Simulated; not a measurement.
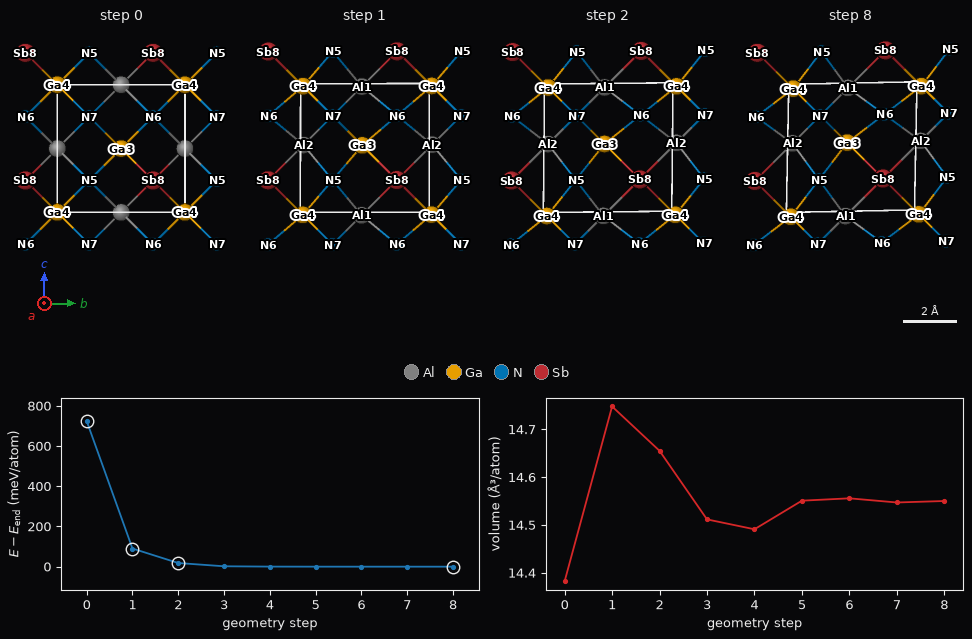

Frames of a relaxation of solid Al₂Ga₂SbN₃ (set up in Cmm2), marked on the history of the run. The picture is a ball-and-stick view of the cell of the calculation, seen along the a axis.

Case: 1 of 4 N sites taken by Sb, cell and atoms relaxed.

These are results of DFT r2SCAN, scalar-relativistic, plane waves, PAW, not measurements.

Input
```yaml
crystal:
  lattice:
    - [0.0, 0.0, 4.8524200456]
    - [-3.4432384542, 3.4432384542, 0.0]
    - [-3.4432384542, -3.4432384542, 0.0]
  atoms:
    - { symbol: Al, position: [0.5, 0.5, 0.0] }
    - { symbol: Al, position: [0.5, 0.0, 0.5] }
    - { symbol: Ga, position: [0.0, 0.5, 0.5] }
    - { symbol: Ga, position: [0.0, 1.0, 1.0] }
    - { symbol: "N", position: [0.7420397299, 0.25, 0.25] }
    - { symbol: "N", position: [0.7420397299, 0.75, 0.75] }
    - { symbol: "N", position: [0.2579602701, 0.25, 0.75] }
    - { symbol: Sb, position: [0.2579602701, 0.75, 0.25] }
basis:
  ecutwfc: 500
kpoints:
  mp_grid: { grid: [6, 6, 6] }
hamiltonian:
  xc: r2scan
scf:
  occupations: { method: gaussian, width: 0.02 }
output:
  forces: true
  stress: true
  eigenvalues: true
relax:
  adjacent_minimum: "off"
  f_tol: 0.015
  max_steps: 60
  cell: { stress_tol: 0.15 }
```

Run as
```bash
dft run input.yaml --threads 1 --pin off --max-ram 2560MiB --backend cpu --events-out ev --progress --plain --runs-dir out
```

Q: What happens along the run?

A: The run was cut off at its time limit before it had confirmed the relaxation, so the last structure need not be the relaxed one. The largest moves relative to the cell, 0.32 Å, are those of Al1 and Al2. Al2 goes along [1 1 1]. Largest moves by element: Al 0.32 Å, Ga 0.30 Å, N 0.09 Å, Sb 0.01 Å. The drawn cell changes as follows: a 4.852 → 4.871 Å (+0.4 %), b = c 4.869 → 4.890 Å (+0.4 %), α 90.0° → 87.8°; the volume changes by +1.2 %. Among the contacts that change: Al1–Sb8 2.084 → 2.443 Å, Ga3–Sb8 2.129 → 2.407 Å, Al1–N7 2.084 → 1.958 Å, Al1–N5 2.084 → 1.968 Å. Bond angles that change, for instance: Ga3–N7–Ga4 108.0° → 87.1°, Al1–N5–Ga4 109.4° → 92.7°, Al1–N7–Al2 111.4° → 99.7°. The space group stays Cmm2 (No. 35). Over 8 geometry steps the energy falls by 724 meV per atom. Largest force component: 10 eV/Å at the start, 0.011 eV/Å at the end. The pressure goes from 17.57 to −0.01 GPa. From step 0 to 1: Al atoms move most (0.20 Å), volume +2.5 %, energy −634 meV per atom. From step 1 to 2: Ga atoms move most (0.08 Å), volume −0.6 %, energy −72.1 meV per atom. From step 2 to 8: N7 moves most (0.07 Å), volume −0.7 %, energy −18.1 meV per atom.

Run time: the r2SCAN cell relaxation behind this (8 atoms in its input) was stopped at its time limit after 15 min of wall time on one thread of Intel Xeon at 2.5 GHz (Skylake/Cascade Lake), with a peak memory of 0.69 GiB. The host was shared, and the program was a development build.
